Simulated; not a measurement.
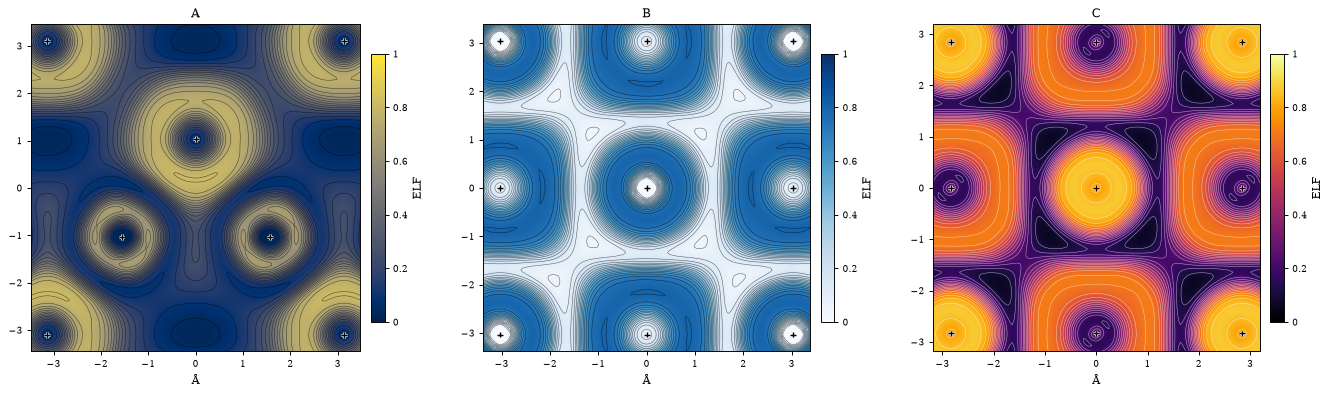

The electron localisation function of 3 systems, each on a plane through atoms (crosses mark nuclei in the plane).

Computed with Kohn-Sham DFT of a periodic cell, PBE, built-in PAW.

System 1: TiSe, the (110) plane of the conventional cell. Space group P6₃/mmc; computed pressure about 2 GPa in this cell.

System 2: EuSe, the (001) plane of the conventional cell. Space group Fm-3m; no Hubbard U on the f states and no spin–orbit coupling; spin-polarised.

```
Eu Se
1.0
     6.06462    0.00000    0.00000
     0.00000    6.06462    0.00000
     0.00000    0.00000    6.06462
Eu Se
4 4
Direct
  0.00000 0.00000 0.00000
  0.50000 0.50000 0.00000
  0.50000 0.00000 0.50000
  0.00000 0.50000 0.50000
  0.50000 0.00000 0.00000
  0.00000 0.50000 0.00000
  0.00000 0.00000 0.50000
  0.50000 0.50000 0.50000
```

System 3: LuAs, the (001) plane of the conventional cell. Space group Fm-3m; a cell that goes back to a database of computed crystals (as listed there, or changed since), not necessarily the ambient phase.

```xyz
8
Lattice="5.6764 0.0000 0.0000 0.0000 5.6764 0.0000 0.0000 0.0000 5.6764" Properties=species:S:1:pos:R:3 pbc="T T T"
Lu    2.8382    0.0000    0.0000
Lu    0.0000    2.8382    0.0000
Lu    0.0000    0.0000    2.8382
Lu    2.8382    2.8382    2.8382
As    0.0000    0.0000    0.0000
As    2.8382    2.8382    0.0000
As    2.8382    0.0000    2.8382
As    0.0000    2.8382    2.8382
```

Which map belongs to which system?

Panel A is system 1, TiSe: the plane holds Se and Ti. Ti–Se (2.59 Å): the ELF is about 0.40 at the midpoint. Panel B is system 2, EuSe: the plane holds Eu and Se. Eu–Se (3.03 Å): the ELF is about 0.20 at the midpoint: no shared electron pair shows on this line. Panel C is system 3, LuAs: the plane holds Lu and As. Lu–As (2.84 Å): the ELF is about 0.35 at the midpoint.

Cost: 3 timed runs behind this (PBE single point; inputs of 2 to 4 atoms) took 1.6 to 8.4 s of wall time each, on 1 to 2 threads of Arm Neoverse V1 or Intel Xeon at 2.3 GHz. Launch command of the longest: `dft run input.yaml --threads 1 --pin off --max-ram 3584MiB --backend cpu --events-out ev --progress --plain --runs-dir out`. The hosts were shared with other jobs. The program was a development build.
